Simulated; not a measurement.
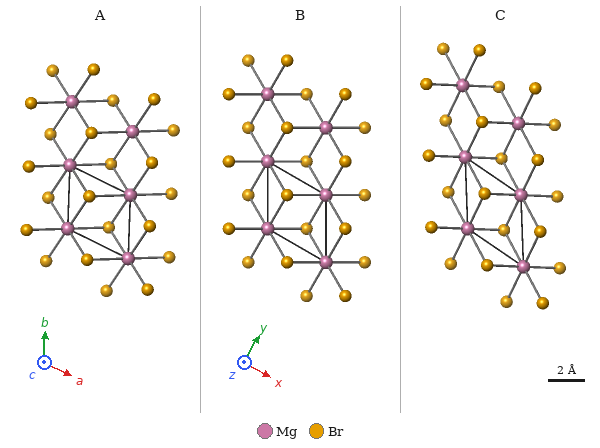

Crystalline MgBr₂ (P-3m1): the cell is strained in shear in the xy plane, with the atoms kept at their fractional coordinates. x, y and z are the Cartesian axes of the input. The picture is a ball-and-stick view of the cell of the calculation, repeated 1 × 2 × 1 with one cell outlined, seen along the c axis.

Level of theory: DFT PBEsol, scalar-relativistic, plane waves, PAW. (plane-wave cutoff 420 eV; k-point mesh 9 × 9 × 4; occupations gaussian; smearing width 0.05 eV; no spin polarisation). Energies (free energies at the smearing named) are counted from the cell as listed in its source, which wasn't relaxed.

**Order these geometries by energy, lowest first.**

Lowest first: B (the strain 0.00, 0.0 meV/atom), A (the strain 0.1312, 29.5 meV/atom), C (the strain −0.15, 38.8 meV/atom). Over the whole scan: of the computed points the lowest is at the strain 0.00, 0.0 meV/atom. At the ends of the scan the energy is 38.8 meV/atom (−0.15) and 38.8 meV/atom (0.15). The unrelaxed reference is under a pressure of −0.9 GPa. The distortion takes the space group from P-3m1 to P-1. At the strain −0.15 the cell of the drawing goes a 3.810 → 3.821 Å, b 3.810 → 4.060 Å, γ 120.0° → 126.3°.

Run times: 6 of the runs behind this (PBEsol single point; inputs of 3 atoms) took 2.7 to 11 s of wall time each (median 10 s), on one thread of Arm Neoverse V1 (where recorded). Launch command of the longest: `dft run input.yaml --threads 1 --pin off --max-ram 1228MiB --backend cpu --events-out ev --progress --plain --runs-dir out`. Some hosts were shared, and the program was a development build.
